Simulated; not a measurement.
Run report: MoS2, single-point calculation

- system: MoS2 (P1, 9 atoms in the cell)
- method: DFT PBEsol, scalar-relativistic, plane waves, PAW, no spin polarisation

The structure derives from a Materials Project entry. It belongs to a series of runs on one base structure; here: all atoms moved at random (sigma 0.3 A a component). Figures and captions count atoms from 1; the log counts them from 0 in places.

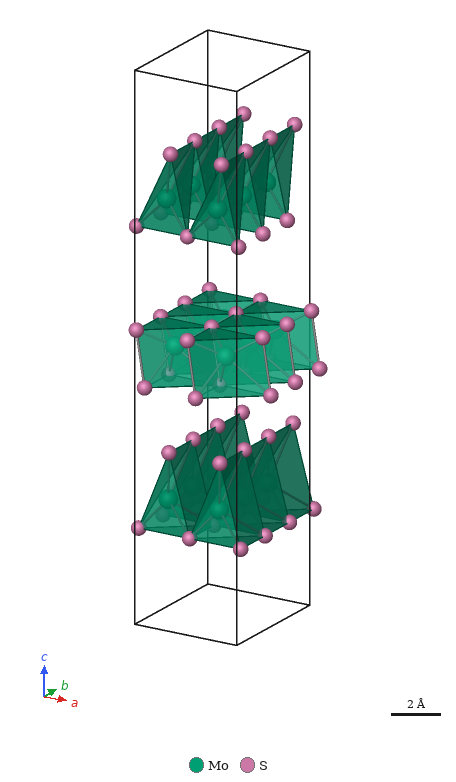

Fig. 1: The structure as given in the input (polyhedral view of the 2 × 3 repeat of the cell, with the vacuum cut short, seen slightly off an axis; polyhedra are completed across the faces of the cell). An atom can appear more than once, as a periodic image.

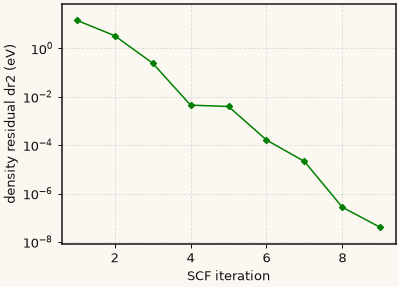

Fig. 2: Convergence of the self-consistent field: density residual dr2 against the SCF iteration. The residual falls at every step.

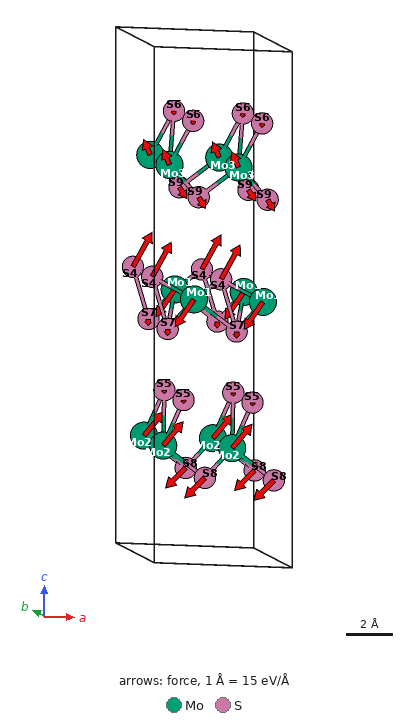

Fig. 3: Forces on the atoms as red arrows (ball-and-stick view of the 2 × 2 repeat of the cell, with the vacuum cut short, seen slightly off an axis; atoms are numbered from 1 in the order of the input). The largest act on S4 (26.71 eV/Å); Mo1 (22.57 eV/Å); Mo2 (21.33 eV/Å); S8 (19.56 eV/Å), among others. The geometry is not a stationary point of this energy.

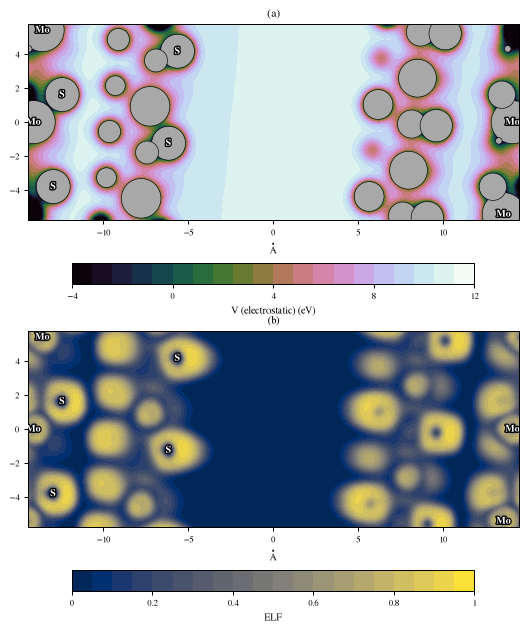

Fig. 4: (a) electrostatic potential (local pseudopotential plus Hartree) felt by an electron; (b) ELF on the (111) plane of the conventional cell. Grey discs, where drawn, cover atomic cores. Atoms in the plane: Mo and S. The strong features right at Mo lie inside the PAW spheres (semicore, d or f shells) and say nothing about bonding. Outside the cores the potential energy rises away from the atoms and is highest about 2.5 Å from the nearest atoms; outside the discs it spans about 14 eV, and its zero is arbitrary. The plotted fields are those of the smooth pseudo-waves, so they aren't physical inside the PAW spheres.

The input and output of the run follow.

The input:
```yaml
crystal:
  lattice:
    - [3.1407285108, 0.0, 0.0]
    - [-1.5703642554, 2.7199506767, 0.0]
    - [0.0, 0.0, 28.0139064959]
  atoms:
    - { symbol: Mo, position: [0.6541720018, 0.2813244931, 0.0067638447] }
    - { symbol: Mo, position: [0.3243193008, 0.6975305768, 0.766072596] }
    - { symbol: Mo, position: [0.3698255251, 0.5339261241, 0.215684744] }
    - { symbol: S, position: [0.1687654438, 0.7135667625, 0.0339197192] }
    - { symbol: S, position: [0.5155428026, 0.325258309, 0.845202005] }
    - { symbol: S, position: [0.6148238168, 0.1821620402, 0.2923548497] }
    - { symbol: S, position: [0.369735072, 0.6285555374, 0.9530105756] }
    - { symbol: S, position: [0.8606599518, 0.4539424716, 0.7207270857] }
    - { symbol: S, position: [0.7888227521, 0.5170670187, 0.1662645799] }
basis:
  ecutwfc: 420
kpoints:
  mp_grid: { grid: [12, 12, 1] }
hamiltonian:
  xc: pbesol
scf:
  occupations: { method: gaussian, width: 0.05 }
output:
  forces: true
  stress: true
  eigenvalues: true
  write_density: true
  write_potential: true
  elf: true
  volumetric_format: npy
```

Run as:
```bash
dft run input.yaml --threads 2 --pin off --max-ram 5120MiB --backend cpu --events-out ev --progress --plain --runs-dir out
```

Log:
```
Engine: dft, x86_64-unknown-linux-gnu
Pseudopotentials: kind: paw
Pseudopotential: Mo, paw, valence charge 14, recommended cutoff 420 eV (normal), Mo.paw
Pseudopotential: S, paw, valence charge 6, recommended cutoff 420 eV (normal), S.paw
Functional definition: PBEsol
  exchange = pbesol_x
  correlation = pbesol_c
Crystal: 9 atoms, lattice volume = 239.312 Å³
Basis set: ecut = 420 eV, 4665 PW (Γ), exchange–correlation on 48×48×384 points (8 copies of the dense FFT grid, shifted against one another)
Bands: 48, of which v1, the nominal top of the filled ones, is band 39 counted from 1 (38 counted from 0)
Symmetry: 1 space group operations
Space group: P1 (ITA 1), of the structure as read, at distance tolerance 6.2e-5 Å
k-points: 74 of 144 (time reversal used)
Non-local potential: Mo, projectors of the file, l = 0: 3, l = 1: 2, l = 2: 2, l = 3: 1
Non-local potential: S, projectors of the file, l = 0: 2, l = 1: 2, l = 2: 2
PAW form: soft (Blöchl's): semilocal exchange-correlation on the pseudo side does not see the compensation charge
PAW frozen core: Mo, regenerated for the run's functional, and the local potential with it (the file was generated under x = pbe(κ = 0.804, μ = 0.2195149727645171), c = pbe(β = 0.06672455060314922))
PAW frozen core: S, regenerated for the run's functional, and the local potential with it (the file was generated under x = pbe(κ = 0.804, μ = 0.2195149727645171), c = pbe(β = 0.06672455060314922))
PAW one-centre angular grid: Mo, 590 points (default); XC on 64 Gauss nodes
PAW one-centre angular grid: S, 110 points (default); XC on 64 Gauss nodes
Initial density: superposition of atomic densities (neutral atoms: chi_scale 0, normalization atom), corrected by the library's trained network
Initial wavefunctions: pseudopotential atomic-orbital guess
Functional: x = pbesol(κ = 0.804, μ = 0.12345679012345678), c = pbesol(β = 0.046)
SCF iter   1: F=—  HF=-19988.173412 eV  |F-HF|=—  |Δ(HF+E_count)|=         —  Δρ=1.55e-2  dr2=1.47e1  ethr=1.77e-3  ⟨swp⟩=8.4  Hψ=17735  notcnv=0  defer=2
preconditioner: auto → LDOS  [metal: Δε(μ)=0.008 eV  Ē_g=7.548 eV  σ=0.050 eV  W_gap=0.09  n_scr=20 (ndim 8)  ℏωp=17.6 eV  f_vac=0.329  D(μ)=6.81/eV (n_scr^D=20)  β→1.0]
SCF iter   2: F=—  HF=-19988.033879 eV  |F-HF|=—  |Δ(HF+E_count)|=   1.40e-1  Δρ=9.15e-3  dr2=3.38e0  ethr=1.77e-3  ⟨swp⟩=2.0  Hψ=4625  notcnv=0  defer=168
SCF iter   3: F=—  HF=-19987.963109 eV  |F-HF|=—  |Δ(HF+E_count)|=   7.08e-2  Δρ=2.37e-3  dr2=2.48e-1  ethr=1.77e-3  ⟨swp⟩=1.0  Hψ=3413  notcnv=0  defer=163
SCF iter   4: F=—  HF=-19987.960683 eV  |F-HF|=—  |Δ(HF+E_count)|=   2.43e-3  Δρ=7.59e-4  dr2=4.54e-3  ethr=3.18e-4  ⟨swp⟩=1.2  Hψ=4129  notcnv=0  defer=153
SCF iter   5: F=—  HF=-19987.960163 eV  |F-HF|=—  |Δ(HF+E_count)|=   5.20e-4  Δρ=2.70e-4  dr2=3.99e-3  ethr=5.82e-6  ⟨swp⟩=2.0  Hψ=5215  notcnv=0  defer=153
SCF iter   6: F=—  HF=-19987.960105 eV  |F-HF|=—  |Δ(HF+E_count)|=   5.83e-5  Δρ=9.73e-5  dr2=1.64e-4  ethr=5.12e-6  ⟨swp⟩=1.0  Hψ=3386  notcnv=0  defer=153
SCF iter   7: F=—  HF=-19987.960112 eV  |F-HF|=—  |Δ(HF+E_count)|=   6.75e-6  Δρ=3.18e-5  dr2=2.12e-5  ethr=2.10e-7  ⟨swp⟩=2.0  Hψ=4631  notcnv=0  defer=153
SCF iter   8: F=—  HF=-19987.960097 eV  |F-HF|=—  |Δ(HF+E_count)|=   1.50e-5  Δρ=9.08e-6  dr2=2.71e-7  ethr=2.72e-8  ⟨swp⟩=2.0  Hψ=4583  notcnv=0  defer=153
SCF iter   9: F=-19987.960097 eV  HF=-19987.960097 eV  |F-HF|=1.75e-8  |Δ(HF+E_count)|=   6.51e-8  Δρ=2.71e-6  dr2=3.98e-8  ethr=1.28e-10  ⟨swp⟩=19.5  Hψ=33380  notcnv=0
SCF 1 converged in 9 iterations: F = -19987.960097 eV  dr2 = 3.98e-8
  greatest PAW one-centre occupation: 1.010 electrons in one spin orbital (limit 2), on the Mo atom at site 0 (counted from 0), in its partial waves of l = 1
WARN: The output density's exchange-correlation potential varies sharply where the density is thin. Do not read a vacuum level from v_tot or v_xc, or from such a field of the output density. On a cell that repeats whose density bears no net charge and no dipole along the vacuum's axis use v_es (v_loc + v_h of the components); under efield.dipole_correction with no amplitude use v_es + v_field, which holds any external_charges[].barrier, or the levels of the report's work_function block, which leave it out; under a non-zero efield.amplitude the vacuum is tilted and has no level; on a cell that repeats and bears such a dipole with no correction it is tilted too, and efield.dipole_correction with no amplitude gives each side of its ramp a level where efield: is served; in a cell that repeats whose density bears a net charge (total_charge, or a fill off its count) it is curved and has none; of a slab under crystal.periodic whose density bears no net charge use v_es, which has a level on each side, short of where the two are joined; of another it falls or rises all the way out and has none; of a slab beside external_charges read slab_vacuum_level instead, which it has where they leave it neutral. The grid or the basis barely resolves most such structure, and the values can differ between equally converged runs; as a rule a tighter scf.convergence.dr2_threshold does not remove it. Where the density itself ripples (under the LDA too) a higher basis.ecutwfc lessens it. The files hold the spikes' plane waves up to the density's cutoff. Files: v_tot_of_output_density and the like, and their columns of v_z.tsv (output.write_potential); v_xc_of_output_density and the like, and their columns of v_comp_z.tsv (output.write_potential_components). Measured: with its Gaussian average of σ = 0.25 Å subtracted twice, the exchange-correlation potential is over 0.1 eV at 511 of the grid points where the equally averaged density (valence and model cores) is under 1e-3 e/Å³, and 0.829 eV at the most among them, at an averaged density of 1.1e-7 e/Å³. The input density's (outcome.potential() and, of a run that writes arrays, v_tot and v_xc) is over 0.1 eV, so measured, at 59 points of its own thin density, 0.151 eV at the most. See output.write_potential in the manual, Limitations
SCF converged after 9 iterations
Free energy (F): -19987.960097 eV
Harris-Foulkes:  -19987.960097 eV  (|F-HF|=1.75e-8)
Internal energy: -19987.950223 eV  (E = F + TS)
E sigma→0 (E₀):  -19987.955160 eV
Entropy (-TS):   -0.009874 eV (-1.097 meV/atom)
Fermi energy:    5.703798 eV
--- Per-component energies (eV) ---
  E_band       = -889.693920
  E_kinetic    = 2026.275736
  E_local      = -43327.301686  (includes V_loc(G=0)·N_el)
  E_nonlocal   = 625.926892
  E_hartree    = 20744.655544
  E_xc         = -1136.659430
  E_vxc        = -1225.944058  (∫ρ·V_xc dr)
  E_paw        = -12946.312633  (= ΣΔE_a)
  E_vpaw       = -477.980541  (= ΣTr[D̂ρ^β])
  E_aug_tail   = 0.000131  (compensation charges beyond the density's cutoff)
  E_ewald      = 14024.465629
  E_core_change = 0.999594  (= ΣΔE_core)
  E_smearing   = -0.009874  (= −TS)
  E_closure    = -0.000000  (closes the sum)
  Σ components = -19987.960097   (vs F -19987.960097, Δ=0.00e0)
--- Forces (eV/Å), atoms counted from 1 ---
  atom   1  Mo   -11.60334900    -6.13376835   -18.35583637
  atom   2  Mo    12.10351090     7.53341035    15.86562345
  atom   3  Mo    -5.04227989     1.00148017    10.60581831
  atom   4  S     11.55613754     6.96070240    23.04990865
  atom   5  S      0.18599295    -0.04012496    -2.54243122
  atom   6  S     -0.11972752    -0.19747796    -2.99367707
  atom   7  S      0.02070413    -0.82784793    -4.71907321
  atom   8  S    -12.26327180    -7.49498126   -13.26546078
  atom   9  S      5.16226993    -0.80141455    -7.64497202
  max |Σ_I F_I| component: 1.00e-4 eV/Å
--- Stress (GPa, compression-positive) ---
       28.646129      23.381715      11.495759
       23.381715      34.456332      11.170984
       11.495759      11.170984      26.392511
  P = ⅓ Tr σ = 29.8317 GPa (298.317 kbar)
--- Band table (eV; the first three rows and the last of 74) ---
  k-point 0: bands = ["-55.6244", "-55.6005", "-55.3936", "-31.2936", "-30.3444", "-30.1714", "-29.9640", "-29.5970", "-29.4030", "-29.3293", "-29.3095", "-29.1395", "-11.3685", "-9.2816", "-9.0407", "-7.8985", "-7.6145", "-7.3542", "-2.9524", "-1.1202", "-1.0388", "-0.8089", "-0.5411", "0.7084", "1.0187", "1.2392", "1.2909", "1.8316", "1.8901", "3.2230", "3.5205", "3.5565", "4.0854", "4.1558", "4.7800", "4.9355", "5.2348", "5.4630", "6.1659", "6.4122", "6.6175", "7.1065", "7.1580", "7.2374", "7.6513", "8.2469", "8.3281", "8.7080"]
  k-point 1: bands = ["-55.6193", "-55.5977", "-55.3905", "-31.3383", "-30.3480", "-30.1708", "-29.9611", "-29.6000", "-29.4288", "-29.3423", "-29.3161", "-29.1615", "-11.1757", "-9.1974", "-8.9549", "-7.8644", "-7.5332", "-7.2894", "-2.9546", "-1.1268", "-0.9912", "-0.9485", "-0.4109", "0.7098", "0.8365", "1.1592", "1.2797", "1.8736", "1.9274", "2.7222", "3.3026", "3.7802", "4.1066", "4.6483", "4.6634", "4.8650", "5.0943", "5.6067", "6.1911", "6.2306", "6.2952", "6.7696", "6.9828", "7.1717", "7.5178", "8.1007", "8.4495", "8.9045"]
  k-point 2: bands = ["-55.6054", "-55.5899", "-55.3820", "-31.4607", "-30.3591", "-30.1698", "-29.9526", "-29.6089", "-29.4976", "-29.3755", "-29.3386", "-29.2151", "-10.6355", "-8.9588", "-8.7160", "-7.7882", "-7.2967", "-7.0906", "-2.9083", "-1.7577", "-0.8197", "-0.7274", "-0.0295", "0.3151", "0.8919", "0.9615", "1.2729", "1.6412", "2.1392", "2.1700", "2.8245", "3.9184", "3.9830", "4.4138", "4.5943", "4.9025", "5.0776", "5.3983", "5.8932", "6.0918", "6.2260", "6.3965", "6.7571", "6.9267", "7.4538", "7.9533", "8.7552", "9.0317"]
  k-point 73: bands = ["-55.5689", "-55.5530", "-55.3476", "-31.3970", "-30.4145", "-30.3894", "-30.0360", "-29.7465", "-29.7154", "-29.5282", "-29.5111", "-29.3091", "-10.3060", "-7.9290", "-7.6315", "-7.1708", "-5.9540", "-5.8088", "-2.4871", "-1.6931", "-1.5456", "-1.2735", "-0.9670", "-0.5120", "-0.2409", "0.7520", "0.8670", "1.0057", "1.5576", "1.7525", "2.3117", "2.7358", "3.1059", "3.4609", "4.3820", "5.4359", "5.5827", "5.6088", "5.7119", "6.6604", "6.8035", "6.8995", "7.4095", "7.5659", "7.9113", "8.0718", "8.1601", "9.1724"]
```

Key numbers:

```json
{"quantity": "outcome", "value": "converged"}
{"quantity": "space group (tolerance 0.01 Å)", "value": "P1 (1)"}
{"quantity": "electrons treated", "value": "78"}
{"quantity": "free energy", "value": "−19987.9601 eV"}
{"quantity": "Fermi energy", "value": "5.704 eV"}
{"quantity": "gap on the k-point mesh", "value": "none (metallic)"}
{"quantity": "pressure", "value": "29.83 GPa"}
{"quantity": "largest force (length of the vector)", "value": "26.708 eV/Å"}
{"quantity": "hardware", "value": "2 threads of Intel Xeon @ 2.50GHz (Skylake/Cascade Lake), 189 GiB of memory available, shared host"}
{"quantity": "wall time", "value": "79 s (CPU time 2.6 min)"}
{"quantity": "peak memory", "value": "0.88 GiB"}
```

Remarks:

Warnings of the run: the exchange-correlation potential is rough where the density is thin. The cell is under a pressure of 30 GPa at this level, so it is not at its volume of zero pressure.
